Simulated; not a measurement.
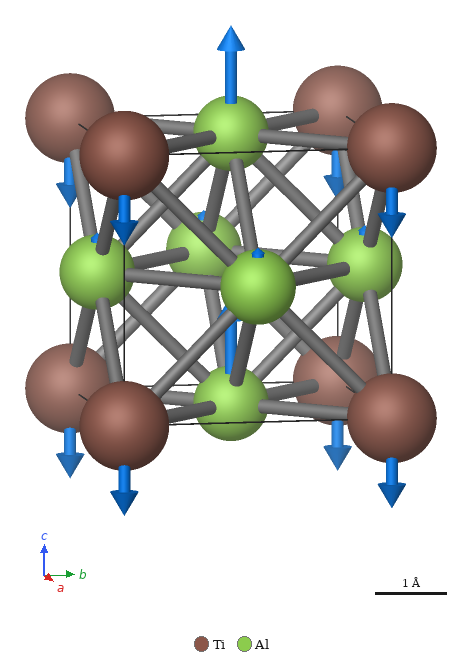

The lowest optical mode of crystalline TiAl3 relaxed at 8 GPa, space group Pm-3m (No. 221), at the zone centre. Displacements are drawn as blue arrows; their common scale and sign are arbitrary. Style: ball-and-stick. Shown: the cell of the calculation, slightly off an axis.

Theory: DFT PBEsol, scalar-relativistic, plane waves, PAW.

Input file:
```yaml
crystal:
  lattice:
    - [3.8681797508, 0.0, 0.0]
    - [0.0, 3.8681797508, 0.0]
    - [0.0, 0.0, 3.8681797508]
  atoms:
    - { symbol: Ti, position: [0.0, 0.0, 0.0] }
    - { symbol: Al, position: [0.5, 0.5, 0.0] }
    - { symbol: Al, position: [0.5, 0.0, 0.5] }
    - { symbol: Al, position: [0.0, 0.5, 0.5] }
basis:
  ecutwfc: 420
kpoints:
  mp_grid: { grid: [12, 12, 12] }
hamiltonian:
  xc: pbesol
scf:
  occupations: { method: fermi_dirac, width: 0.15 }
output:
  eigenvalues: true
phonons:
  method: dfpt
  eigenvectors: true
```

Command:
```bash
dft run input.yaml --threads 1 --pin off --max-ram 3072MiB --backend cpu --events-out ev --progress --plain --runs-dir out
```

The frequencies depend somewhat on the k-mesh and the smearing.

Is the structure stable against all modes at this point?

Answer. Yes: this softest mode has a real frequency, and so have all others here. That speaks for this wave vector alone: the rest of the zone isn't judged here. This is the T₁u mode (triply degenerate; one member of the set is drawn) at 288 cm⁻¹, the lowest optical level, infrared-active by symmetry. All motion is along c; the kinetic energy is shared as Al 54 %, Ti 46 %. In this calculation the crystal has no gap, so free carriers would screen its infrared response.

The PBEsol phonon run behind this took 3.8 min of wall time on one thread of AMD EPYC 7571, with a peak memory of 1.3 GiB. The host was shared, so the time is rough. The program was a development build.
